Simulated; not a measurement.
GeSi: band-structure calculation (part 2 of 2)

GeSi (P6₃mc, 4 atoms in the cell); DFT, HSE06, plane waves, PAW, PAW set soft_1, no spin polarisation; cutoff 420 eV, 6×6×4 k-mesh, fixed occupations. The structure derives from a Materials Project entry. The geometry comes from this level: r2SCAN.

Geometry of the input (Å; fractional positions):
```
3.9050  0.0000  0.0000
-1.9525  3.3818  0.0000
0.0000  0.0000  6.4499
Si 0.6667  0.3333  0.8745
Si 0.3333  0.6667  0.3745
Ge 0.6667  0.3333  0.5005
Ge 0.3333  0.6667  0.0005
```

## Output, continued
```
--- Per-component energies (eV) ---
  E_band       = -386.045733
  E_kinetic    = 265.344777
  E_local      = -4857.064632  (includes V_loc(G=0)·N_el)
  E_nonlocal   = 479.433571
  E_hartree    = 2313.042110
  E_xc         = -207.304108
  E_vxc        = -182.381940  (∫ρ·V_xc dr)
  E_exx        = -120.221042  (= α·E_x^exact, valence–valence)
  E_paw        = -4980.604016  (= ΣΔE_a)
  E_vpaw       = -477.020259  (= ΣTr[D̂ρ^β])
  E_aug_tail   = 0.000115  (compensation charges beyond the density's cutoff)
  E_ewald      = -2755.954248
  E_core_change = -0.848968  (= ΣΔE_core)
  E_smearing   = -0.000000  (= −TS)
  E_closure    = 0.000000  (closes the sum)
  Σ components = -9864.176440   (vs F -9864.176440, Δ=0.00e0)
--- Forces (eV/Å), atoms counted from 1 ---
  atom   1  Si    -0.00000000     0.00000000     0.01321919
  atom   2  Si     0.00000000    -0.00000000     0.01321919
  atom   3  Ge     0.00000000     0.00000000    -0.01320793
  atom   4  Ge     0.00000000    -0.00000000    -0.01320793
  max |Σ_I F_I| component: 2.25e-5 eV/Å
--- Stress (GPa, compression-positive) ---
        0.360036       0.000000       0.000000
        0.000000       0.360036       0.000000
        0.000000       0.000000       0.147871
  P = ⅓ Tr σ = 0.2893 GPa (2.893 kbar)
--- Band table (eV; the first three rows and the last of 21) ---
  k-point 0: bands = ["-20.3364", "-20.3361", "-20.3316", "-20.3316", "-20.3287", "-20.3287", "-20.3051", "-20.3051", "-20.3018", "-20.3018", "-6.5723", "-4.1733", "-0.8388", "5.6514", "5.6514", "7.0456", "7.3741", "7.3741", "8.4693", "9.7194", "10.1038", "10.1038", "10.8294"]
  k-point 1: bands = ["-20.3363", "-20.3361", "-20.3312", "-20.3312", "-20.3292", "-20.3292", "-20.3046", "-20.3046", "-20.3022", "-20.3022", "-6.3567", "-4.8024", "0.2327", "5.0923", "5.8309", "5.8309", "6.9987", "6.9987", "8.6875", "10.2267", "10.4622", "10.4622", "11.7210"]
  k-point 2: bands = ["-20.3362", "-20.3362", "-20.3302", "-20.3302", "-20.3302", "-20.3302", "-20.3034", "-20.3034", "-20.3034", "-20.3034", "-5.7293", "-5.7293", "2.4552", "2.4552", "6.3326", "6.3326", "6.3326", "6.3326", "9.3201", "9.3201", "11.2150", "11.2150", "11.2150"]
  k-point 20: bands = ["-20.3352", "-20.3352", "-20.3266", "-20.3266", "-20.3265", "-20.3265", "-20.3029", "-20.3029", "-20.3027", "-20.3027", "-2.9843", "-2.9843", "-1.1776", "-1.1776", "2.4897", "2.4897", "5.0961", "5.0961", "9.4084", "9.4084", "11.8748", "11.8748", "14.1424"]
```

## File bands.tsv
```
# k_distance	band_0	band_1	band_2	band_3	band_4	band_5	band_6	band_7	band_8	band_9	band_10	band_11	band_12	band_13	band_14	band_15	band_16	band_17	band_18	band_19	band_20	band_21	band_22
# fermi_ev = 7.374085
# lock_threshold_ev = 1e-6
# [0, 0, 0] at k_distance = 0.000000
# [0.5, 0, 0] at k_distance = 0.928965
# [0.3333333333, 0.3333333333, 0] at k_distance = 1.465303
# [0, 0, 0.5] at k_distance = 2.643387
# [0.5, 0, 0.5] at k_distance = 3.572352
# [0.3333333333, 0.3333333333, 0.5] at k_distance = 4.108690
# [0, 0.5, 0] at k_distance = 4.833193
# levels_relative_to = fermi_ev
# free_energy_ev = -9864.176440
# largest_residual_norms_ev = 1.929e-4 2.750e-4 3.106e-4 3.111e-4 2.811e-4 4.133e-4 3.297e-4 2.962e-4 3.920e-4 3.779e-4 2.411e-4 4.438e-4 6.797e-4 6.677e-4 6.682e-4 8.002e-4 6.056e-4 7.485e-4 7.034e-4 7.367e-4 1.194e-3 1.041e-3 9.030e-4
0.000000	-27.710461	-27.710179	-27.705674	-27.705674	-27.702786	-27.702786	-27.679176	-27.679176	-27.675835	-27.675835	-13.946431	-11.547342	-8.212845	-1.722661	-1.722661	-0.328459	0.000000	0.000000	1.095210	2.345322	2.729734	2.729734	3.455266
0.928965	-27.712729	-27.707874	-27.705138	-27.701740	-27.698780	-27.697072	-27.680735	-27.678220	-27.675629	-27.672630	-11.636879	-9.965686	-8.853577	-7.003770	-5.162078	-3.456354	-3.201950	-1.664066	0.974365	2.730482	3.898770	4.082105	5.118780
1.465303	-27.708585	-27.708585	-27.703325	-27.701064	-27.701064	-27.698414	-27.678334	-27.677235	-27.677235	-27.674621	-10.606335	-10.606335	-7.773216	-7.773216	-5.666235	-3.932454	-3.932454	-3.667053	1.601167	5.802454	5.802454	6.529681	6.529681
2.643387	-27.710294	-27.710294	-27.704299	-27.704299	-27.704299	-27.704299	-27.677443	-27.677443	-27.677443	-27.677443	-13.103382	-13.103382	-4.918913	-4.918913	-1.041441	-1.041441	-1.041441	-1.041441	1.946000	1.946000	3.840880	3.840880	3.840880
3.572352	-27.711377	-27.711377	-27.701181	-27.701181	-27.699240	-27.699240	-27.679179	-27.679179	-27.674304	-27.674304	-10.914082	-10.914082	-8.345459	-8.345459	-2.791131	-2.791131	-2.733758	-2.733758	1.266459	1.266459	2.452109	2.452109	6.732275
4.108690	-27.709262	-27.709262	-27.700644	-27.700644	-27.700543	-27.700543	-27.676964	-27.676964	-27.676805	-27.676805	-10.358358	-10.358358	-8.551711	-8.551711	-4.884358	-4.884358	-2.278017	-2.278017	2.034361	2.034361	4.500751	4.500751	6.768359
4.833193	-27.712729	-27.707874	-27.705138	-27.701740	-27.698780	-27.697072	-27.680735	-27.678220	-27.675629	-27.672630	-11.636879	-9.965686	-8.853577	-7.003770	-5.162078	-3.456354	-3.201950	-1.664066	0.974365	2.730482	3.898770	4.082105	5.118780
```

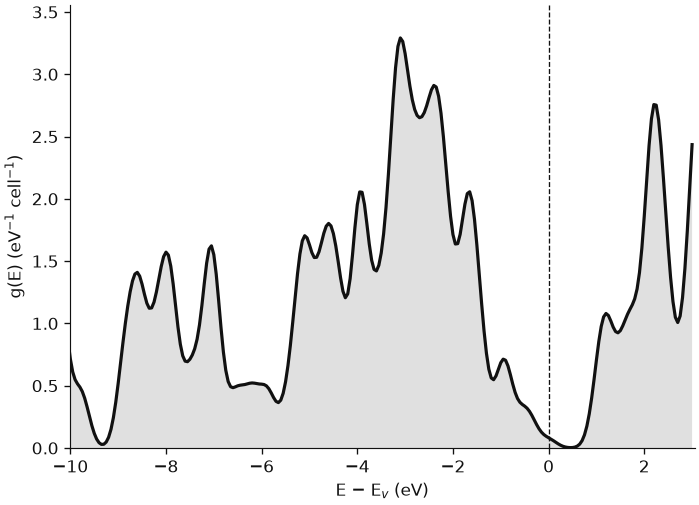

**Figure 1.** Density of states (the curve is built from the levels of the k mesh with Gaussians 0.4 eV wide, which also blur the band edges), with energies from the valence-band top. There is a gap of 0.97 eV on the k-point mesh. Small ripples come from the finite k-point mesh.

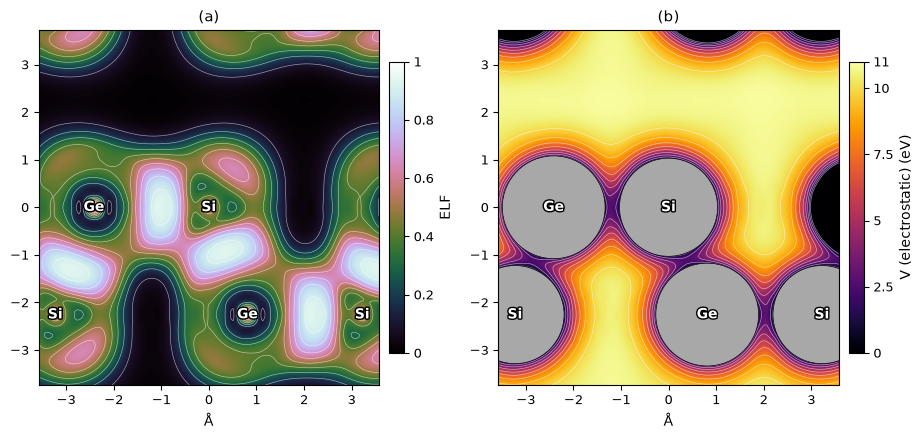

**Figure 2.** (a) ELF; (b) electrostatic potential energy of an electron on the (110) plane of the conventional cell. Grey discs, where drawn, cover atomic cores. Si–Ge (2.40 Å): the ELF peaks at about 0.95 between the atoms, as expected for localised, shared-pair bonding. The strong features right at Ge lie inside the PAW spheres (semicore, d or f shells) and say nothing about bonding. Outside the cores the potential energy rises away from the atoms and is highest about 2.5 Å from the nearest atoms; outside the discs it spans about 10 eV, and its zero is arbitrary. In a PAW calculation such maps are meaningful between the atoms, not at the nuclei.

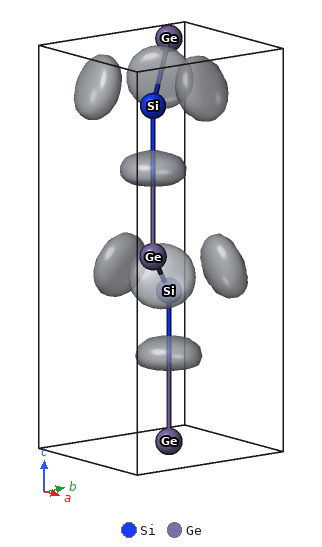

**Figure 3.** Isosurface of the ELF at 0.85 (grey), seen slightly off an axis. Core shells and regions of very low density are left out. Sticks mark near contacts. The outline is the cell set on symmetry axes. The ELF exceeds this value in eight regions between bonded Ge–Si atoms (shared pairs), counted in one cell of 4 atoms. Profiles from the grid: Si–Ge (2.40 Å): the ELF peaks at about 0.95 between the atoms (a covalent bond).

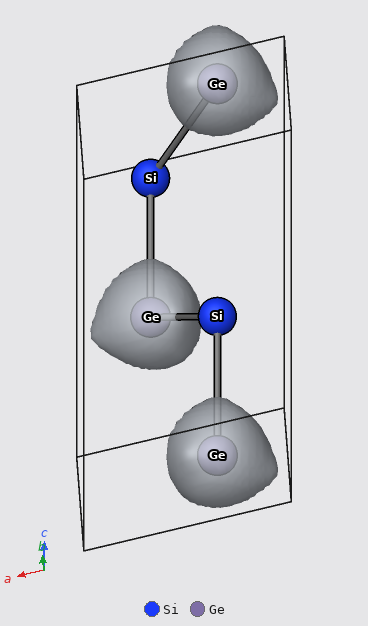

**Figure 4.** Isosurface of the valence electron density at 0.6 e/Å³ (grey), seen at an oblique angle. Sticks mark near contacts. The outline is the cell set on symmetry axes. At this value the density breaks into separate islands; it holds about 60 % of the electrons treated as valence (semicore included). It is pinched off along the Si–Ge (2.40 Å) contacts. On the grid the lowest density along these lines, outside the cores, is 0.52 e/Å³ (Si–Ge, 2.40 Å).

## Summary

```tsv
quantity	value
outcome	converged
space group (tolerance 0.01 Å)	P6₃mc (186)
electrons treated	36
free energy	−9864.1764 eV
Fermi energy	7.374 eV
gap on the k-point mesh	0.97 eV
pressure	0.29 GPa
largest force (length of the vector)	0.013 eV/Å
wall time	4.4 min (CPU time 8.3 min)
peak memory	2.1 GiB
```

## Remarks

Warnings of the run: the exchange loop's threshold is looser than advised for the stress; the SCF threshold is looser than advised for the printed stress.

Hardware used: 2 threads of Arm Neoverse N1. The host was shared with other jobs. The program was a development build.
